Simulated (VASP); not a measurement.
## Geometry relaxation of ZrSiO4 (part 1 of 4)

ZrSiO4 (12 atoms in the cell), computed with Kohn-Sham DFT of a periodic cell, r2SCAN, VASP PAW PBE potentials, recommended, no spin polarisation (VASP 6.6.1).

The structure derives from an entry of the Crystallography Open Database.

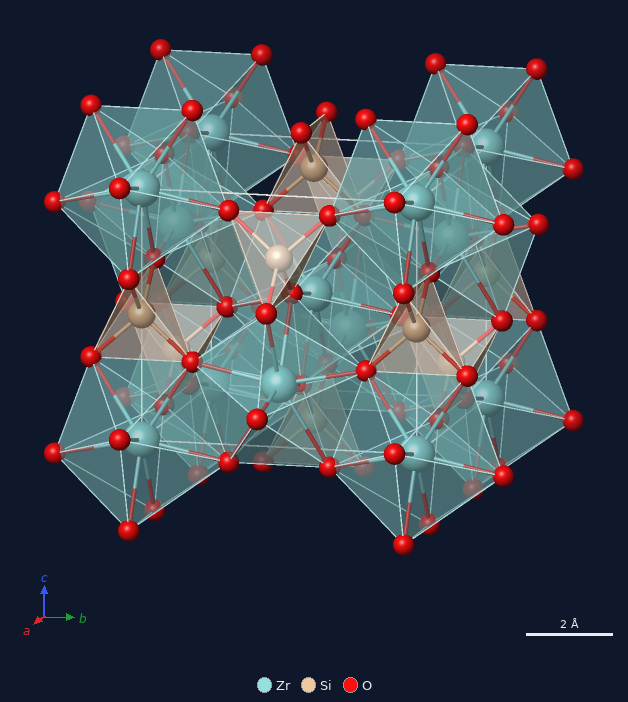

**Figure 1.** The starting structure (polyhedral view of the cell 2 times as large as that of the calculation, set on its symmetry axes, seen slightly off an axis; polyhedra are completed across the faces of the cell). An atom can appear more than once, as a periodic image.

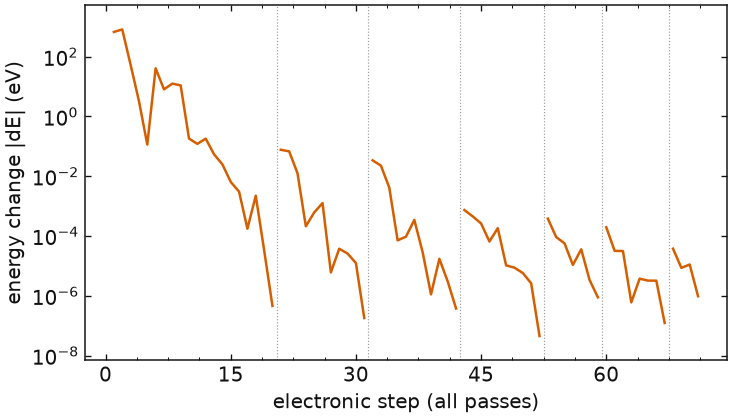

**Figure 2.** Convergence of the self-consistent field: energy change |dE| against the electronic step. Each stretch between dotted lines is the SCF of one geometry step of a relaxation. The 7 ionic steps take 4 to 20 electronic steps each. The density is held fixed in the first few steps, and dE rises again when its update begins.

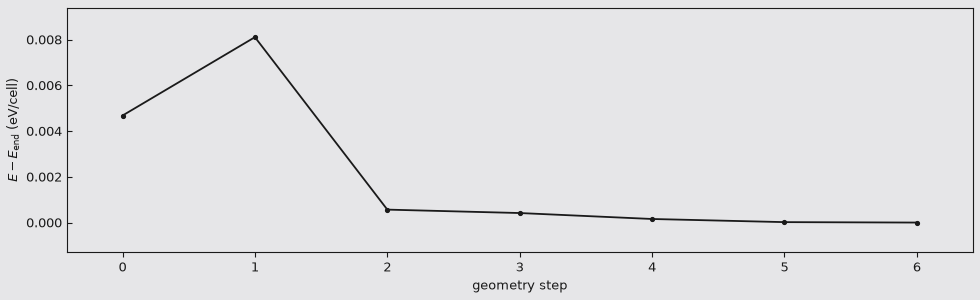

**Figure 3.** Progress of the relaxation, step by step (steps are counted from 0). The energy falls by 4.7 meV per cell of the calculation in 6 geometry steps. Largest force component: 0.048 eV/Å at the start, 0.0047 eV/Å at the end. The atoms keep their places relative to the cell (all moves are under 0.005 Å). 

These pictures come from the run below.

INCAR:
```
PREC     = Accurate       # precision mode
ENCUT    = 600            # plane-wave cutoff, eV
EDIFF    = 1E-6           # SCF threshold, eV
ISMEAR   = 0              # smearing method
SIGMA    = 0.03           # smearing width, eV
LREAL    = F              # projectors in reciprocal space
LASPH    = T              # aspherical terms in the spheres
NELM     = 80             # most SCF steps
ALGO     = Normal         # electronic algorithm
ISIF     = 3              # what is computed and relaxed
LWAVE    = F              # write WAVECAR
LCHARG   = F              # write CHGCAR
METAGGA  = R2SCAN         # meta-GGA
LMIXTAU  = T            
IBRION   = 2              # ionic algorithm
NSW      = 90             # ionic steps
EDIFFG   = -0.01          # ionic threshold
KPAR     = 4
```

KPOINTS:
```
regular mesh
0
Gamma
  6 6 6
```

POSCAR:
```
ZrSiO4
1.0
   -3.3035000000      3.3035000000      2.9910000000
    3.3035000000     -3.3035000000      2.9910000000
    3.3035000000      3.3035000000     -2.9910000000
Zr Si O
2 2 8
Direct
    0.7500000000      0.2500000000      0.5000000000
    0.0000000000      0.0000000000      0.0000000000
    0.2500000000      0.7500000000      0.5000000000
    0.5000000000      0.5000000000      0.0000000000
    0.1364000000      0.3203000000      0.8161000000
    0.0703000000      0.7542000000      0.6839000000
    0.5042000000      0.3203000000      0.1839000000
    0.0703000000      0.3864000000      0.3161000000
    0.6136000000      0.9297000000      0.6839000000
    0.6797000000      0.8636000000      0.1839000000
    0.2458000000      0.9297000000      0.3161000000
    0.6797000000      0.4958000000      0.8161000000
```

Command:
```bash
cat potpaw_PBE.64/Zr_sv/POTCAR potpaw_PBE.64/Si/POTCAR potpaw_PBE.64/O/POTCAR > POTCAR
mpirun -np 4 vasp_std > vasp.out
```

OSZICAR:
```
N       E                     dE             d eps       ncg     rms          rms(c)
DAV:   1     0.671587451337E+03    0.67159E+03   -0.49935E+04  2880   0.190E+03
DAV:   2    -0.142119594612E+03   -0.81371E+03   -0.78855E+03  3528   0.450E+02
DAV:   3    -0.195691562185E+03   -0.53572E+02   -0.53344E+02  3944   0.116E+02
DAV:   4    -0.198979869284E+03   -0.32883E+01   -0.32846E+01  4792   0.219E+01
DAV:   5    -0.199094489764E+03   -0.11462E+00   -0.11461E+00  3624   0.295E+00    0.413E+01
DAV:   6    -0.158304050332E+03    0.40790E+02   -0.54015E+01  3728   0.434E+01    0.172E+01
DAV:   7    -0.150227170863E+03    0.80769E+01   -0.59257E+00  3728   0.155E+01    0.621E+00
DAV:   8    -0.162764608009E+03   -0.12537E+02   -0.33313E+00  3264   0.113E+01    0.344E+00
DAV:   9    -0.151836188653E+03    0.10928E+02   -0.18742E+00  3136   0.864E+00    0.644E-01
DAV:  10    -0.152017913405E+03   -0.18172E+00   -0.49372E-01  3632   0.434E+00    0.697E-01
DAV:  11    -0.151897051520E+03    0.12086E+00   -0.22357E-02  4008   0.924E-01    0.625E-01
DAV:  12    -0.152077457153E+03   -0.18041E+00   -0.28433E-02  3296   0.129E+00    0.454E-01
DAV:  13    -0.152131537677E+03   -0.54081E-01   -0.11182E-01  3584   0.233E+00    0.290E-01
DAV:  14    -0.152156436873E+03   -0.24899E-01   -0.83536E-03  3336   0.634E-01    0.191E-01
DAV:  15    -0.152162890204E+03   -0.64533E-02   -0.36467E-03  3640   0.500E-01    0.989E-02
DAV:  16    -0.152165929058E+03   -0.30389E-02   -0.17220E-03  3224   0.322E-01    0.620E-02
DAV:  17    -0.152165753472E+03    0.17559E-03   -0.22771E-04  3336   0.110E-01    0.422E-02
DAV:  18    -0.152167981651E+03   -0.22282E-02   -0.95827E-04  3136   0.256E-01    0.696E-03
DAV:  19    -0.152168015497E+03   -0.33846E-04   -0.81191E-05  3296   0.677E-02    0.678E-03
DAV:  20    -0.152168015041E+03    0.45627E-06   -0.25033E-06  2768   0.660E-03
   1 F= -.15216802E+03 E0= -.15216802E+03  d E =-.152168E+03
       N       E                     dE             d eps       ncg     rms          rms(c)
DAV:   1    -0.152244631631E+03   -0.76616E-01   -0.31527E+00  2960   0.113E+01    0.289E+00
DAV:   2    -0.152176702572E+03    0.67929E-01   -0.30132E-01  3152   0.279E+00    0.111E+00
DAV:   3    -0.152164065790E+03    0.12637E-01   -0.24829E-02  3416   0.101E+00    0.236E-01
DAV:   4    -0.152163854007E+03    0.21178E-03   -0.83576E-03  4272   0.516E-01    0.185E-01
DAV:   5    -0.152163243678E+03    0.61033E-03   -0.39087E-03  3584   0.397E-01    0.860E-02
DAV:   6    -0.152164506120E+03   -0.12624E-02   -0.98811E-04  3360   0.234E-01    0.503E-02
DAV:   7    -0.152164512167E+03   -0.60469E-05   -0.35953E-04  5272   0.918E-02    0.238E-02
DAV:   8    -0.152164549544E+03   -0.37377E-04   -0.15326E-04  3552   0.872E-02    0.159E-02
DAV:   9    -0.152164575365E+03   -0.25822E-04   -0.86846E-05  3560   0.654E-02    0.633E-03
DAV:  10    -0.152164587824E+03   -0.12459E-04   -0.74574E-06  3248   0.219E-02    0.170E-03
DAV:  11    -0.152164588004E+03   -0.17959E-06   -0.11807E-06  1928   0.829E-03
   2 F= -.15216459E+03 E0= -.15216459E+03  d E =0.342704E-02
       N       E                     dE             d eps       ncg     rms          rms(c)
DAV:   1    -0.152198584742E+03   -0.33997E-01   -0.10350E+00  2888   0.647E+00    0.166E+00
DAV:   2    -0.152176031398E+03    0.22553E-01   -0.98399E-02  3072   0.160E+00    0.632E-01
DAV:   3    -0.152171899732E+03    0.41317E-02   -0.84521E-03  3392   0.581E-01    0.132E-01
DAV:   4    -0.152171828444E+03    0.71288E-04   -0.26682E-03  4288   0.289E-01    0.108E-01
DAV:   5    -0.152171733567E+03    0.94878E-04   -0.12312E-03  3536   0.223E-01    0.501E-02
DAV:   6    -0.152172078097E+03   -0.34453E-03   -0.33096E-04  3368   0.135E-01    0.284E-02
DAV:   7    -0.152172106440E+03   -0.28343E-04   -0.12019E-04  5272   0.525E-02    0.141E-02
DAV:   8    -0.152172107552E+03   -0.11119E-05   -0.51765E-05  3536   0.503E-02    0.931E-03
DAV:   9    -0.152172124737E+03   -0.17185E-04   -0.29707E-05  3408   0.383E-02    0.348E-03
DAV:  10    -0.152172127762E+03   -0.30252E-05   -0.22807E-06  2056   0.125E-02    0.105E-03
DAV:  11    -0.152172128137E+03   -0.37461E-06   -0.43821E-07  1768   0.454E-03
   3 F= -.15217213E+03 E0= -.15217213E+03  d E =-.411310E-02
       N       E                     dE             d eps       ncg     rms          rms(c)
DAV:   1    -0.152172865034E+03   -0.73727E-03   -0.40951E-01  2880   0.344E+00    0.415E-01
DAV:   2    -0.152172413171E+03    0.45186E-03   -0.97046E-03  3464   0.522E-01    0.171E-01
DAV:   3    -0.152172150246E+03    0.26293E-03   -0.61727E-04  3408   0.170E-01    0.697E-02
DAV:   4    -0.152172085016E+03    0.65230E-04   -0.39805E-04  3288   0.128E-01    0.221E-02
DAV:   5    -0.152172267458E+03   -0.18244E-03   -0.15888E-04  3400   0.891E-02    0.815E-03
DAV:   6    -0.152172277877E+03   -0.10419E-04   -0.17592E-05  3096   0.273E-02    0.706E-03
DAV:   7    -0.152172269185E+03    0.86912E-05   -0.84031E-06  3008   0.205E-02    0.261E-03
DAV:   8    -0.152172274945E+03   -0.57593E-05   -0.86744E-06  2808   0.233E-02    0.151E-03
DAV:   9    -0.152172277557E+03   -0.26121E-05   -0.85923E-07  1752   0.706E-03    0.100E-03
DAV:  10    -0.152172277602E+03   -0.45104E-07   -0.15596E-07  1680   0.232E-03
   4 F= -.15217228E+03 E0= -.15217228E+03  d E =-.149465E-03
       N       E                     dE             d eps       ncg     rms          rms(c)
DAV:   1    -0.152172659019E+03   -0.38146E-03   -0.81435E-02  2880   0.154E+00    0.185E-01
DAV:   2    -0.152172567088E+03    0.91931E-04   -0.19647E-03  3424   0.234E-01    0.761E-02
DAV:   3    -0.152172510387E+03    0.56701E-04   -0.12263E-04  3368   0.758E-02    0.311E-02
DAV:   4    -0.152172499635E+03    0.10752E-04   -0.79465E-05  3280   0.568E-02    0.995E-03
DAV:   5    -0.152172535428E+03   -0.35793E-04   -0.30913E-05  2984   0.394E-02    0.358E-03
DAV:   6    -0.152172538801E+03   -0.33734E-05   -0.36885E-06  2872   0.125E-02    0.312E-03
DAV:   7    -0.152172537918E+03    0.88287E-06   -0.15917E-06  1808   0.955E-03
   5 F= -.15217254E+03 E0= -.15217254E+03  d E =-.409781E-03
       N       E                     dE             d eps       ncg     rms          rms(c)
DAV:   1    -0.152172735145E+03   -0.19634E-03   -0.45986E-02  2880   0.118E+00    0.918E-02
DAV:   2    -0.152172703270E+03    0.31875E-04   -0.10715E-03  3304   0.168E-01    0.407E-02
DAV:   3    -0.152172671910E+03    0.31360E-04   -0.55743E-05  3800   0.512E-02    0.126E-02
DAV:   4    -0.152172672510E+03   -0.60023E-06   -0.29394E-05  3696   0.349E-02    0.707E-03
DAV:   5    -0.152172668778E+03    0.37322E-05   -0.14253E-05  3024   0.298E-02    0.368E-03
DAV:   6    -0.152172671986E+03   -0.32078E-05   -0.10053E-05  2784   0.223E-02    0.178E-03
DAV:   7    -0.152172675181E+03   -0.31947E-05   -0.12088E-06  1848   0.750E-03    0.861E-04
DAV:   8    -0.152172675303E+03   -0.12274E-06   -0.24441E-07  1552   0.252E-03
   6 F= -.15217268E+03 E0= -.15217268E+03  d E =-.137385E-03
       N       E                     dE             d eps       ncg     rms          rms(c)
DAV:   1    -0.152172712765E+03   -0.37584E-04   -0.16279E-02  2880   0.702E-01    0.544E-02
DAV:   2    -0.152172704196E+03    0.85689E-05   -0.37899E-04  3368   0.996E-02    0.243E-02
DAV:   3    -0.152172693103E+03    0.11093E-04   -0.20362E-05  3816   0.300E-02    0.730E-03
DAV:   4    -0.152172694064E+03   -0.96128E-06   -0.91141E-06  3360   0.195E-02
   7 F= -.15217269E+03 E0= -.15217269E+03  d E =-.156146E-03
```

Parts of OUTCAR:
```
PREC = Accurate
   ENCUT = 600
   EDIFF = 1E-6
   ISMEAR = 0
   LREAL = F
   LASPH = T
   NELM = 80
   ISIF = 3
   METAGGA = R2SCAN
   IBRION = 2
   NSW = 90
   EDIFFG = -0.01

 ion  position               nearest neighbor table
   1  0.750  0.250  0.500-   5 2.13  10 2.13   7 2.13  12 2.13   6 2.27  11 2.27   9 2.27   8 2.27
                             3 2.99   3 2.99   2 3.63   2 3.63   2 3.63   2 3.63
   2  0.000  0.000  0.000-   8 2.13   9 2.13   6 2.13  11 2.13   7 2.27  12 2.27   5 2.27  10 2.27
                             4 2.99   4 2.99   1 3.63   1 3.63   1 3.63   1 3.63
   3  0.250  0.750  0.500-   6 1.62  11 1.62   9 1.62   8 1.62   1 2.99   1 2.99
   4  0.500  0.500  0.000-   7 1.62  12 1.62  10 1.62   5 1.62   2 2.99   2 2.99
   5  0.136  0.320  0.816-   4 1.62   1 2.13   2 2.27
   6  0.070  0.754  0.684-   3 1.62   2 2.13   1 2.27
   7  0.504  0.320  0.184-   4 1.62   1 2.13   2 2.27
   8  0.070  0.386  0.316-   3 1.62   2 2.13   1 2.27
   9  0.614  0.930  0.684-   3 1.62   2 2.13   1 2.27
  10  0.680  0.864  0.184-   4 1.62   1 2.13   2 2.27
  11  0.246  0.930  0.316-   3 1.62   2 2.13   1 2.27
  12  0.680  0.496  0.816-   4 1.62   1 2.13   2 2.27

  LATTYP: Found a body centered tetragonal cell.
 ALAT       =     6.6070000000
 C/A-ratio  =     0.9054033601

  Lattice vectors:

 A1 = (  -3.3035000000,   3.3035000000,   2.9910000000)
 A2 = (   3.3035000000,  -3.3035000000,   2.9910000000)
 A3 = (   3.3035000000,   3.3035000000,  -2.9910000000)

Analysis of symmetry for initial positions (statically):
=====================================================================
 Subroutine PRICEL returns:
 Original cell was already a primitive cell.

 Routine SETGRP: Setting up the symmetry group for a
 body centered tetragonal supercell.

 Subroutine GETGRP returns: Found 16 space group operations
 (whereof  8 operations were pure point group operations)
 out of a pool of 16 trial point group operations.

The static configuration has the point symmetry D_2d.
 The point group associated with its full space group is D_4h.

Analysis of symmetry for dynamics (positions and initial velocities):
=====================================================================
 Subroutine PRICEL returns:
 Original cell was already a primitive cell.

 Routine SETGRP: Setting up the symmetry group for a
 body centered tetragonal supercell.

 Subroutine GETGRP returns: Found 16 space group operations
 (whereof  8 operations were pure point group operations)
 out of a pool of 16 trial point group operations.

The dynamic configuration has the point symmetry D_2d.
 The point group associated with its full space group is D_4h.

 Subroutine INISYM returns: Found 16 space group operations
 (whereof  8 operations are pure point group operations),
 and found     1 'primitive' translations

----------------------------------------------------------------------------------------

                                     Primitive cell

  volume of cell :     130.5645

  direct lattice vectors                    reciprocal lattice vectors
    -3.303500000  3.303500000  2.991000000     0.000000000  0.151354624  0.167168171
     3.303500000 -3.303500000  2.991000000     0.151354624  0.000000000  0.167168171
     3.303500000  3.303500000 -2.991000000     0.151354624  0.151354624  0.000000000

  length of vectors
     5.547279108  5.547279108  5.547279108     0.225507028  0.225507028  0.214047762

  position of ions in fractional coordinates (direct lattice)
     0.750000000  0.250000000  0.500000000
     0.000000000  0.000000000  0.000000000
     0.250000000  0.750000000  0.500000000
     0.500000000  0.500000000  0.000000000
     0.136400000  0.320300000  0.816100000
     0.070300000  0.754200000  0.683900000
     0.504200000  0.320300000  0.183900000
     0.070300000  0.386400000  0.316100000
     0.613600000  0.929700000  0.683900000
     0.679700000  0.863600000  0.183900000
     0.245800000  0.929700000  0.316100000
     0.679700000  0.495800000  0.816100000

  ion indices of the primitive-cell ions
   primitive index   ion index
                 1           1
                 2           2
                 3           3
                 4           4
                 5           5
                 6           6
                 7           7
                 8           8
                 9           9
                10          10
                11          11
                12          12

----------------------------------------------------------------------------------------

 KPOINTS: regular mesh

Automatic generation of k-mesh.
 Grid dimensions read from file:
 generate k-points for:    6    6    6

 Generating k-lattice:

  Cartesian coordinates                     Fractional coordinates (reciprocal lattice)
     0.000000000  0.025225771  0.027861362     0.166666667  0.000000000 -0.000000000
     0.025225771  0.000000000  0.027861362     0.000000000  0.166666667 -0.000000000
     0.025225771  0.025225771  0.000000000     0.000000000  0.000000000  0.166666667

  Length of vectors
     0.037584505  0.037584505  0.035674627

  Shift w.r.t. Gamma in fractional coordinates (k-lattice)
     0.000000000  0.000000000  0.000000000

 Subroutine IBZKPT returns following result:
 ===========================================

 Found     30 irreducible k-points:

 Following reciprocal coordinates:
            Coordinates               Weight
  0.000000  0.000000  0.000000      1.000000
  0.166667  0.000000  0.000000      8.000000
  0.333333  0.000000  0.000000      8.000000
  0.500000  0.000000  0.000000      4.000000
  0.166667  0.166667  0.000000      8.000000
  0.333333  0.166667 -0.000000     16.000000
  0.500000  0.166667 -0.000000     16.000000
 -0.333333  0.166667 -0.000000     16.000000
 -0.166667  0.166667  0.000000      4.000000
  0.333333  0.333333  0.000000      8.000000
  0.500000  0.333333  0.000000     16.000000
 -0.333333  0.333333  0.000000      4.000000
  0.500000  0.500000  0.000000      2.000000
  0.166667  0.166667  0.166667      8.000000
  0.333333  0.166667  0.166667      8.000000
 -0.166667  0.166667  0.166667      4.000000
  0.333333  0.333333  0.166667      4.000000
 -0.333333  0.333333  0.166667      8.000000
 -0.166667  0.333333  0.166667      8.000000
  0.500000  0.500000  0.166667      4.000000
 -0.333333  0.500000  0.166667     16.000000
 -0.166667  0.500000  0.166667      8.000000
 -0.333333 -0.333333  0.166667      8.000000
 -0.166667 -0.333333  0.166667      8.000000
 [... further k-points ...]
```

Time and hardware: the r2SCAN cell relaxation behind this (12 atoms in its input) took 15 min (wall time) on 4 MPI ranks of Intel Xeon Platinum 8488C (Sapphire Rapids). The host was shared with other jobs, which can slow a run.
